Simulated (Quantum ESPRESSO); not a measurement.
Geometry relaxation, with input and output: Co (part 2 of 2)

The same run, continued: Co (P6₃/mmc, 2 atoms in the cell); Kohn-Sham DFT of a periodic cell, PBEsol, GBRV 1.5 PBEsol, spin-polarised (Quantum ESPRESSO 7.5); cutoff 761.92 eV, 7×7×4 k-mesh, fermi-dirac of 0.05 eV, collinear spins. The structure derives from a Materials Project entry.

Geometry of the input (Å; fractional positions):
```
2.4720  0.0000  0.0000
-1.2360  2.1408  0.0000
0.0000  0.0000  3.8603
Co 0.6667  0.3333  0.7500
Co 0.3333  0.6667  0.2500
```

What the program printed, continued:
```
   -76.2567 -76.1924 -39.7621 -39.6360 -39.6157 -39.5462 -39.4873 -39.4296
    12.2370  15.0401  15.9181  16.0100  16.8848  17.0240  17.5162  17.7435
    17.9121  18.2966  19.0708  24.4466  27.4108  33.8467  34.4117  41.3755
    42.5244  43.4126  43.9314  47.4585

          k = 0.1429 0.2474 0.1601 (   976 PWs)   bands (ev):

   -76.2473 -76.2019 -39.7479 -39.6305 -39.5945 -39.5570 -39.5005 -39.4475
    12.7705  15.1928  15.6021  16.0370  16.7384  17.0862  17.1876  17.7750
    18.2588  18.2882  19.0018  21.6643  31.4345  34.4250  35.1172  38.8092
    39.7170  44.6412  46.0407  46.3573

          k = 0.1429 0.2474-0.3202 (   974 PWs)   bands (ev):

   -76.2246 -76.2246 -39.6946 -39.6946 -39.5402 -39.5402 -39.5046 -39.5046
    14.0973  14.0973  15.9808  15.9808  16.6329  16.6329  17.4378  17.4378
    18.6581  18.6581  19.3562  19.3562  35.9070  35.9070  36.6139  36.6139
    38.3910  38.3910  47.2873  47.2873

          k = 0.1429 0.4124 0.0000 (   971 PWs)   bands (ev):

   -76.2297 -76.1894 -39.7290 -39.6869 -39.6814 -39.6032 -39.5179 -39.4787
    14.1315  15.0473  15.1996  15.8570  16.6038  17.2044  17.2678  18.3310
    18.7672  19.1226  19.6194  27.0775  27.7503  29.6379  31.9283  36.7690
    38.3613  40.1993  42.4802  46.5699

          k = 0.1429 0.4124 0.1601 (   973 PWs)   bands (ev):

   -76.2238 -76.1953 -39.7710 -39.7194 -39.6174 -39.5858 -39.5341 -39.4693
    14.2289  15.1030  15.3300  16.0040  16.6894  17.1125  17.3984  18.2811
    18.6681  18.9729  19.7947  23.6346  28.9879  32.4543  32.5430  34.9446
    37.5607  41.8495  45.6620  46.5210

          k = 0.1429 0.4124-0.3202 (   976 PWs)   bands (ev):

   -76.2096 -76.2096 -39.7686 -39.7686 -39.5827 -39.5827 -39.4972 -39.4972
    14.6076  14.6076  15.9640  15.9640  16.9107  16.9107  17.6543  17.6543
    19.0396  19.0396  20.7456  20.7456  30.6629  30.6629  34.6914  34.6914
    39.7943  39.7943  46.3572  46.3572

          k = 0.1429 0.5774 0.0000 (   964 PWs)   bands (ev):

   -76.2142 -76.1916 -39.7742 -39.7006 -39.6355 -39.6352 -39.5302 -39.5187
    14.7863  14.8091  14.9112  16.3377  16.5545  17.0039  17.5179  18.8990
    18.9882  19.1395  21.6726  23.4531  30.6504  30.7642  31.1098  33.3243
    35.0508  39.5130  41.7012  46.1602

          k = 0.1429 0.5774 0.1601 (   960 PWs)   bands (ev):

   -76.2109 -76.1949 -39.8006 -39.7473 -39.6420 -39.5588 -39.5564 -39.4890
    14.4246  14.9441  15.6257  15.7962  16.5229  17.6359  17.6382  18.5726
    18.8827  19.1326  21.8216  23.2638  28.5537  28.6921  31.8689  36.5553
    37.2446  38.1825  44.9583  46.4472

          k = 0.1429 0.5774-0.3202 (   978 PWs)   bands (ev):

   -76.2029 -76.2029 -39.8024 -39.8024 -39.6015 -39.6015 -39.4929 -39.4929
    14.6018  14.6018  15.8521  15.8521  17.1514  17.1514  18.1021  18.1021
    18.9941  18.9941  22.5274  22.5274  27.4134  27.4134  33.9876  33.9876
    41.3695  41.3695  45.0983  45.0983

          k = 0.2857 0.4949 0.0000 (   968 PWs)   bands (ev):

   -76.2091 -76.1934 -39.7446 -39.6939 -39.6490 -39.6162 -39.5808 -39.5349
    14.9733  15.1437  15.3808  15.5980  16.5255  16.8600  17.6138  18.5858
    19.0062  19.0628  22.0696  26.1887  26.2944  31.1295  31.6183  35.3479
    35.8912  36.7781  37.7562  52.2021

          k = 0.2857 0.4949 0.1601 (   973 PWs)   bands (ev):

   -76.2068 -76.1957 -39.7495 -39.7465 -39.6806 -39.6064 -39.5403 -39.4955
    15.0319  15.2128  15.5795  15.7049  16.5944  16.7159  17.5545  18.4380
    18.7032  19.0866  22.5304  25.6144  26.9831  28.9296  31.6916  32.5840
    37.1006  40.8566  41.4678  49.7588

          k = 0.2857 0.4949-0.3202 (   974 PWs)   bands (ev):

   -76.2012 -76.2012 -39.7736 -39.7736 -39.6519 -39.6519 -39.4837 -39.4837
    15.1515  15.1515  15.9486  15.9486  16.5117  16.5117  17.6900  17.6900
    18.9874  18.9874  23.7750  23.7750  28.5699  28.5699  30.3442  30.3442
    42.3332  42.3332  46.2758  46.2758

 ------ SPIN DOWN ----------

          k = 0.0000 0.0000 0.0000 (   977 PWs)   bands (ev):

   -74.0537 -73.9607 -37.7277 -37.3703 -37.3703 -37.2935 -37.2935 -37.2402
    10.2846  15.1601  18.5785  18.5785  18.8230  19.0410  19.0410  19.3275
    19.3275  19.8551  20.8434  20.8434  28.0861  41.2192  44.7100  44.7100
    44.8016  46.0281  46.0281  46.1358

          k = 0.0000 0.0000 0.1601 (   995 PWs)   bands (ev):

   -74.0401 -73.9744 -37.6576 -37.3591 -37.3591 -37.3129 -37.3048 -37.3048
    10.9730  14.6913  18.4055  18.4055  18.5793  18.5820  18.8021  18.8021
    19.8054  19.8054  20.8134  20.8134  31.0166  40.8704  43.2662  43.5478
    45.2523  45.2523  46.1739  46.1739

          k = 0.0000 0.0000-0.3202 (  1002 PWs)   bands (ev):

   -74.0073 -74.0073 -37.4865 -37.4865 -37.3320 -37.3320 -37.3320 -37.3320
    12.8137  12.8137  18.1377  18.1377  18.4538  18.4538  18.4538  18.4538
    20.4770  20.4770  20.4770  20.4770  36.6174  36.6174  42.0542  42.0542
    46.2571  46.2571  46.2571  46.2571

          k = 0.0000 0.1650 0.0000 (   997 PWs)   bands (ev):

   -74.0416 -73.9568 -37.6989 -37.4236 -37.3888 -37.3491 -37.3011 -37.2546
    11.0097  15.6072  18.0131  18.2189  18.8329  18.9613  19.0790  19.2351
    19.2731  19.3701  20.9589  23.0435  28.1325  37.4933  40.7686  41.6275
    44.5681  46.0260  46.4859  49.6250

          k = 0.0000 0.1650 0.1601 (   983 PWs)   bands (ev):

   -74.0292 -73.9693 -37.6431 -37.4060 -37.3870 -37.3760 -37.3140 -37.2921
    11.6661  15.2235  17.5989  18.0569  18.5149  18.6663  18.9355  19.0981
    19.7383  19.8823  20.8700  21.7699  31.3495  37.9567  40.9203  41.5044
    42.8858  43.3811  46.2997  46.7936

          k = 0.0000 0.1650-0.3202 (   982 PWs)   bands (ev):

   -73.9993 -73.9993 -37.5102 -37.5102 -37.3549 -37.3549 -37.3450 -37.3450
    13.4213  13.4213  17.7365  17.7365  18.4592  18.4592  18.7398  18.7398
    20.4478  20.4478  20.7047  20.7047  37.0369  37.0369  39.3656  39.3656
    43.6151  43.6151  43.7672  43.7672

          k = 0.0000 0.3299 0.0000 (   982 PWs)   bands (ev):

   -74.0125 -73.9498 -37.6244 -37.5452 -37.4703 -37.4282 -37.3201 -37.2968
    12.9471  16.2012  16.8802  17.4272  18.6228  18.6802  18.9212  19.9147
    20.0942  20.1744  21.1213  26.1764  28.2485  31.6110  37.0923  39.2285
    39.9017  44.0858  44.2553  48.2560

          k = 0.0000 0.3299 0.1601 (   978 PWs)   bands (ev):

   -74.0033 -73.9590 -37.6351 -37.5225 -37.4697 -37.4124 -37.3360 -37.3098
    13.4479  16.0249  16.7619  17.5621  18.3366  18.8036  18.9634  19.8649
    20.1289  20.2831  20.9510  23.3511  31.7527  32.6991  36.5154  38.0588
    41.4608  42.9528  44.3182  45.3254

          k = 0.0000 0.3299-0.3202 (   978 PWs)   bands (ev):

   -73.9812 -73.9812 -37.5973 -37.5973 -37.3743 -37.3743 -37.3715 -37.3715
    14.7240  14.7240  17.3506  17.3506  18.4593  18.4593  19.2947  19.2947
    20.5382  20.5382  21.2150  21.2150  33.6243  33.6243  38.4837  38.4837
    40.6570  40.6570  42.7290  42.7290

          k = 0.0000 0.4949 0.0000 (   968 PWs)   bands (ev):

   -73.9848 -73.9486 -37.6445 -37.5639 -37.5418 -37.4585 -37.3533 -37.3366
    15.0146  15.9016  16.2049  17.4247  18.3120  18.6820  19.0637  20.7543
    20.9612  21.2014  21.6261  25.4322  29.5331  30.6081  34.8324  34.8424
    36.0795  42.5298  42.8699  45.9268

          k = 0.0000 0.4949 0.1601 (   975 PWs)   bands (ev):

   -73.9795 -73.9539 -37.6854 -37.6164 -37.4598 -37.4407 -37.3545 -37.3413
    14.9921  15.8117  16.6741  17.1540  18.6373  18.9101  19.6648  20.5224
    20.8296  21.0565  21.2068  24.0872  28.4393  30.8342  35.7698  35.9606
    39.1131  42.1663  42.6245  43.3107

          k = 0.0000 0.4949-0.3202 (   970 PWs)   bands (ev):

   -73.9667 -73.9667 -37.6826 -37.6826 -37.3977 -37.3977 -37.3686 -37.3686
    15.2987  15.2987  17.1622  17.1622  19.5063  19.5063  19.5722  19.5722
    20.9307  20.9307  21.8126  21.8126  29.1210  29.1210  38.8293  38.8293
    39.9499  39.9499  42.4547  42.4547

          k = 0.1429 0.2474 0.0000 (   991 PWs)   bands (ev):

   -74.0209 -73.9514 -37.6469 -37.4908 -37.4692 -37.3924 -37.3282 -37.2832
    12.3572  16.2284  17.2249  17.3917  18.5579  18.6702  19.1537  19.5602
    19.7190  20.1370  21.0419  25.3214  28.3169  34.3655  34.9177  41.4661
    42.8678  43.7525  44.1712  47.8877

          k = 0.1429 0.2474 0.1601 (   976 PWs)   bands (ev):

   -74.0108 -73.9616 -37.6280 -37.4883 -37.4489 -37.4054 -37.3425 -37.2987
    12.9285  16.0224  16.9079  17.5308  18.3487  18.7290  18.8806  19.5378
    20.0860  20.1708  20.9454  22.9783  32.0824  34.9320  35.6284  39.0866
    40.1490  44.8884  46.2913  46.5368

          k = 0.1429 0.2474-0.3202 (   974 PWs)   bands (ev):

   -73.9862 -73.9862 -37.5644 -37.5644 -37.3888 -37.3888 -37.3532 -37.3532
    14.4305  14.4305  17.4416  17.4416  18.2216  18.2216  19.1727  19.1727
    20.5687  20.5687  21.0806  21.0806  36.3815  36.3815  37.1444  37.1444
    38.7539  38.7539  47.4602  47.4602

          k = 0.1429 0.4124 0.0000 (   971 PWs)   bands (ev):

   -73.9917 -73.9481 -37.5936 -37.5642 -37.5411 -37.4546 -37.3616 -37.3366
    14.5079  16.3553  16.4567  17.0431  18.2173  18.7917  18.9017  20.2088
    20.6922  21.1008  21.3662  27.8321  28.5069  30.2922  32.3983  37.1918
    38.8251  40.4681  42.8569  46.9818

          k = 0.1429 0.4124 0.1601 (   973 PWs)   bands (ev):

   -73.9853 -73.9545 -37.6455 -37.5859 -37.4759 -37.4420 -37.3802 -37.3222
    14.7889  16.1778  16.6623  17.2946  18.2356  18.6085  18.9729  20.1199
    20.5888  20.9198  21.5316  24.5726  29.7822  32.9768  33.0901  35.4514
    37.9720  42.1412  45.8991  46.8658

          k = 0.1429 0.4124-0.3202 (   976 PWs)   bands (ev):

   -73.9699 -73.9699 -37.6421 -37.6421 -37.4344 -37.4344 -37.3492 -37.3492
    15.4750  15.4750  17.3405  17.3405  18.2506  18.2506  19.4123  19.4123
    21.0111  21.0111  22.0462  22.0462  31.3870  31.3870  35.2170  35.2170
    40.0867  40.0867  46.5964  46.5964

          k = 0.1429 0.5774 0.0000 (   964 PWs)   bands (ev):

   -73.9749 -73.9504 -37.6435 -37.5622 -37.5075 -37.4899 -37.3803 -37.3750
    15.7447  16.0327  16.1898  17.1693  18.1720  18.5347  19.2036  20.8561
    20.9613  21.1197  22.9281  24.5810  31.2251  31.2303  31.5536  34.0005
    35.5978  39.7463  42.0639  46.5978

          k = 0.1429 0.5774 0.1601 (   960 PWs)   bands (ev):

   -73.9713 -73.9540 -37.6755 -37.6163 -37.5010 -37.4168 -37.4060 -37.3423
    15.5065  16.0944  16.8504  16.9891  18.1137  18.9402  19.2812  20.4691
    20.8354  21.1195  22.8953  24.2863  29.3580  29.4891  32.3509  37.0715
    37.5276  38.6047  45.1573  46.8688

          k = 0.1429 0.5774-0.3202 (   978 PWs)   bands (ev):

   -73.9626 -73.9626 -37.6782 -37.6782 -37.4548 -37.4548 -37.3456 -37.3456
    15.6880  15.6880  17.2944  17.2944  18.4952  18.4952  19.7825  19.7825
    20.9509  20.9509  23.3985  23.3985  28.4133  28.4133  34.5047  34.5047
    41.5393  41.5393  45.4825  45.4825

          k = 0.2857 0.4949 0.0000 (   968 PWs)   bands (ev):

   -73.9694 -73.9524 -37.6106 -37.5547 -37.5054 -37.4868 -37.4305 -37.3978
    16.0777  16.2894  16.5938  16.6108  18.0706  18.4014  19.3068  20.5081
    20.9807  21.0311  23.3391  26.9148  27.0942  31.7826  32.0928  35.9100
    36.2924  37.2581  38.1629  52.4671

          k = 0.2857 0.4949 0.1601 (   973 PWs)   bands (ev):

   -73.9669 -73.9548 -37.6209 -37.6148 -37.5422 -37.4599 -37.3970 -37.3503
    16.1973  16.2846  16.7514  16.9933  18.0428  18.1132  19.2523  20.3146
    20.6305  21.0684  23.7383  26.3304  27.7980  29.7015  32.2820  33.2105
    37.4864  41.1842  41.8206  49.9407

          k = 0.2857 0.4949-0.3202 (   974 PWs)   bands (ev):

   -73.9609 -73.9609 -37.6475 -37.6475 -37.5092 -37.5092 -37.3355 -37.3355
    16.3049  16.3049  17.2934  17.2934  17.7778  17.7778  19.4640  19.4640
    20.9378  20.9378  24.7176  24.7176  29.3624  29.3624  31.0524  31.0524
    42.5805  42.5805  46.5116  46.5116

     the Fermi energy is    19.6539 ev

!    total energy              =    -596.54532521 Ry
     estimated scf accuracy    <          2.9E-11 Ry
     smearing contrib. (-TS)   =      -0.00117543 Ry
     internal energy E=F+TS    =    -596.54414978 Ry

     The total energy is F=E-TS. E is the sum of the following terms:
     one-electron contribution =    -296.12426589 Ry
     hartree contribution      =     171.38042040 Ry
     xc contribution           =     -64.77531261 Ry
     ewald contribution        =    -407.02499169 Ry

     total magnetization       =     3.16 Bohr mag/cell
     absolute magnetization    =     3.45 Bohr mag/cell

     convergence has been achieved in  13 iterations

     Forces acting on atoms (cartesian axes, Ry/au):

     atom    1 type  1   force =     0.00000000    0.00000000    0.00000000
     atom    2 type  1   force =     0.00000000   -0.00000000    0.00000000

     Total force =     0.000000     Total SCF correction =     0.000000

     Computing stress (Cartesian axis) and pressure

          total   stress  (Ry/bohr**3)                   (kbar)     P=       42.74
   0.00002294   0.00000000   0.00000000            3.37        0.00        0.00
   0.00000000   0.00002294   0.00000000            0.00        3.37        0.00
   0.00000000   0.00000000   0.00082566            0.00        0.00      121.46

     BFGS Geometry Optimization
     Energy error            =      8.1E-49 Ry
     Gradient error          =      6.4E-25 Ry/Bohr

     bfgs converged in   1 scf cycles and   0 bfgs steps
     (criteria: energy <  1.0E-05 Ry, force <  4.0E-04 Ry/Bohr)

     End of BFGS Geometry Optimization

     Final energy             =    -596.5453252091 Ry
Begin final coordinates

ATOMIC_POSITIONS (angstrom)
Co               1.2359999517        0.7136049047        2.8952237376
Co              -0.0000000001        1.4272098096        0.9650745792
End final coordinates

=------------------------------------------------------------------------------=
   JOB DONE.
=------------------------------------------------------------------------------=
```

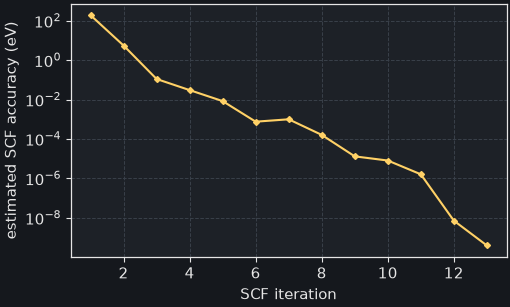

Convergence of the self-consistent field: estimated SCF accuracy against the iteration. The field takes 13 iterations in all.

Summary:

```tsv
quantity	value
outcome	converged
space group (tolerance 0.01 Å)	P6₃/mmc (194)
electrons treated	34
free energy	−8116.4126 eV
Fermi energy	19.654 eV
gap on the k-point mesh	none (metallic)
net moment of the cell	3.16 μB
integrated absolute moment	3.45 μB
pressure	4.27 GPa
final volume	20.43 Å³
largest force (length of the vector)	under 0.001 eV/Å
wall time	12 s (CPU time 25 s)
peak memory	0.2 GiB
```

Notes:

Points of doubt noted for this run: coarse mesh.

Hardware: 2 MPI ranks of Arm Neoverse V2. The host was shared with other jobs.
